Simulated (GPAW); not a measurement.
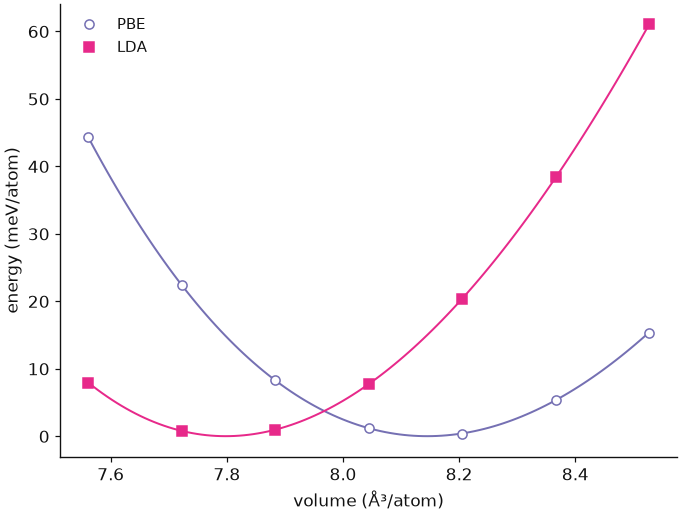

The plot gives the computed energy against volume, with one curve for each functional, for SiO₂ (space group P4_2/mnm).

Calculation (GPAW 26.7.0): PAW DFT in plane waves, on a grid or in atomic orbitals, no spin polarisation; energies at scaled volumes of the given cell, shape and fractions fixed, counted from the fit's minimum, third-order Birch-Murnaghan fit. All runs: no spin polarisation.

```
       setting                                 value
        k mesh                                 5×5×8
   occupations                           Fermi–Dirac
smearing width                               0.05 eV
    potentials  GPAW PAW data sets (gpaw data 1.2.1)
   wave cutoff                                800 eV
```

Give the values behind the plot as a table.

PBE:
```csv
volume (Å³/atom),energy (meV/atom)
7.5618,44.33
7.7227,22.41
7.8836,8.30
8.0444,1.18
8.2053,0.41
8.3662,5.31
8.5271,15.35
```

LDA:
```csv
volume (Å³/atom),energy (meV/atom)
7.5618,7.89
7.7227,0.77
7.8836,0.98
8.0444,7.74
8.2053,20.41
8.3662,38.37
8.5271,61.07
```

Limits of the calculation: the atomic fractions, and in a volume scan the shape, are frozen while scaling, which makes layered, chain and framework solids too stiff.

Wall-clock times with 6 atoms in the input: PBE equation of state, 3.9 min on one thread of Intel Xeon 6975P-C (Granite Rapids); LDA equation of state, 6.5 min on one thread of Arm Neoverse V2. Each time covers all that its run computed. The hosts were shared, so the times are rough.
